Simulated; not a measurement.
```yaml
crystal:
  lattice:
    - [2.63391, 0.00000, 0.00000]
    - [-1.31696, 2.28104, 0.00000]
    - [0.00000, 0.00000, 4.89888]
  atoms:
    - { symbol: Zn, position: [0.66667, 0.33333, 0.75000] }
    - { symbol: Zn, position: [0.33333, 0.66667, 0.25000] }
```

Space group P6₃/mmc; computed pressure about 3 GPa in this cell.

Level of theory: Kohn-Sham DFT of a periodic cell, HSE06, built-in PAW.

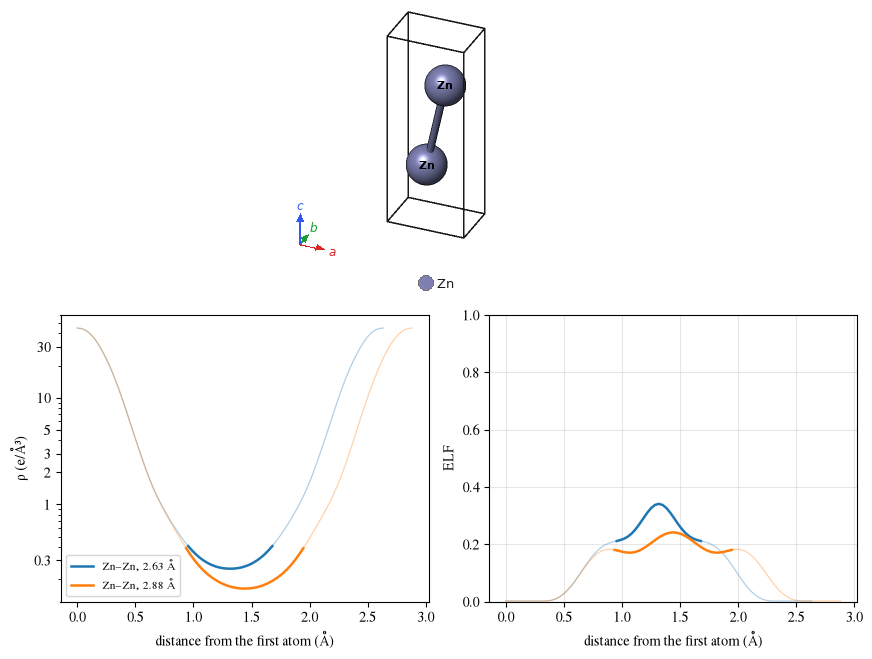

Zn. Valence pseudo-density and electron localisation function along straight lines between neighbouring atoms. Thin, pale parts lie inside the atomic spheres. The structure is drawn too.

The density is the valence pseudo-density of a PAW calculation; it isn't the true density close to the nuclei.

### Compare the contacts.

Zn–Zn (2.63 Å): the density is about 0.25 e/Å³ at the midpoint; the ELF is about 0.35 at the midpoint.
Zn–Zn (2.88 Å): the density is about 0.16 e/Å³ at the midpoint; the ELF is about 0.25 at the midpoint; no localised pair shows between them.

Timing: a run of the HSE06 single point behind this (2 atoms in its input) took 21 s (wall time) on one NVIDIA H100 GPU, with 2 threads of AMD EPYC 7R13 (Zen 3). The host was shared with other jobs. The program was a development build.
